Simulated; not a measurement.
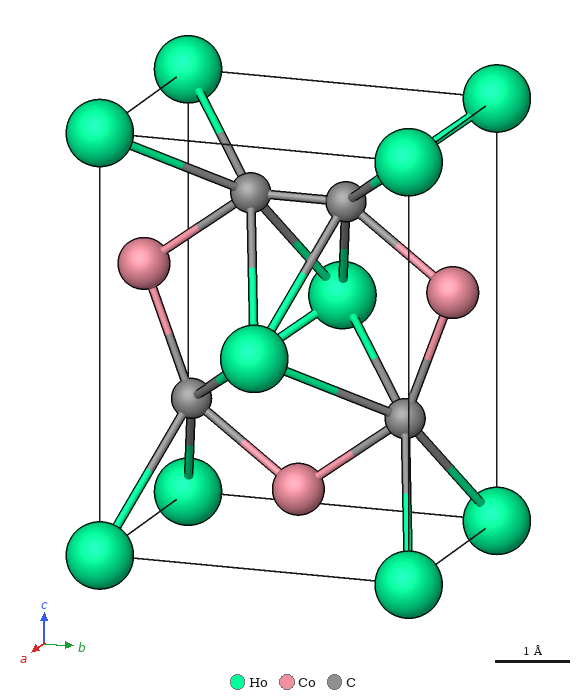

Shown here is a ball-and-stick view of the crystal, taken slightly off an axis. The edges of the conventional unit cell are marked.

**What is the formula unit?**

HoCoC₂. The cell holds 2 Ho, 2 Co, 4 C, counting shared atoms by their share.

**What are the crystal system and the lattice centring?**

Base-centred orthorhombic.

**Which space group does it belong to?**

Amm2 (No. 38), with Ho on 2a, Co on 2b and C on 4e.

**How far does the bonding extend?**

The bonds build a three-dimensional framework.

Origin of the cell: a structure listed in the Materials Project. Earlier steps of the study, as a rule a relaxation of our own, may have changed the cell and positions, so they can lie some per cent off the listed ones. It was the input of a calculation with the program.

At this level of theory the run's own cell isn't at rest (compressed, at 4 GPa), so its distances can differ from those at equilibrium, the more so the softer the solid.

The run behind this (4 atoms in its input) took 6.3 min of wall time on 2 threads of Intel Xeon Platinum 8175M (Skylake/Cascade Lake), with a peak memory of 2.2 GiB. The host was shared with other jobs. The program was a development build.
